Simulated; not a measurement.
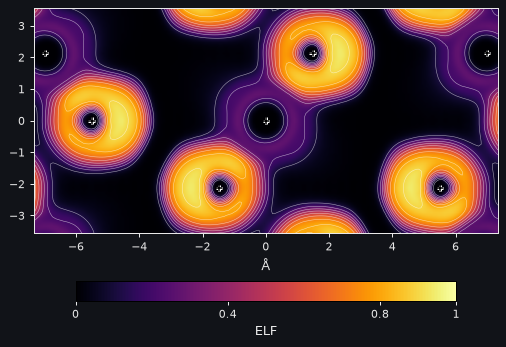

The ELF on a plane through atoms (crosses mark nuclei in the plane).

These are results of DFT PBE, scalar-relativistic, plane waves, PAW, not measurements.

Candidates:
A. SnS2, a = 3.70 Å, b = 3.70 Å, c = 13.97 Å, α = 90.00°, β = 90.00°, γ = 120.00°. Space group P6₃mc; a cell that goes back to a database of computed crystals (as listed there, or changed since), not necessarily the ambient phase.
B. GaAs, a = 2.68 Å, b = 5.27 Å, c = 2.82 Å, α = 90.00°, β = 90.29°, γ = 90.00°. Space group Pm; a structure from a database of computed crystals, not necessarily the ambient phase; changed on purpose from its base cell (strain +0.0050 x Voigt [0, 0, 0, 0, 1, 0], atoms carried along).
C. AlAs, a = 5.73 Å, b = 5.73 Å, c = 5.73 Å, α = 90.00°, β = 90.00°, γ = 90.00°. Space group F-43m.

Q: Which candidate gave the map?

A: Candidate A: SnS2 on the (110) plane of the conventional cell, which holds Sn and S. Sn–S (2.60 Å): the ELF peaks at about 0.85 in the valence shell of S, 0.8 Å from its nucleus, and is about 0.55 at the midpoint.

Wall-clock times: PBE cell relaxation (2 runs, 2 to 6 atoms), 9 to 37 s each; PBE single point (2 atoms), 1.7 min. They ran on one thread of various AMD EPYC and Arm Neoverse processors. The times give a sense of scale, and aren't a controlled comparison. The hosts were shared, and the program was a development build.
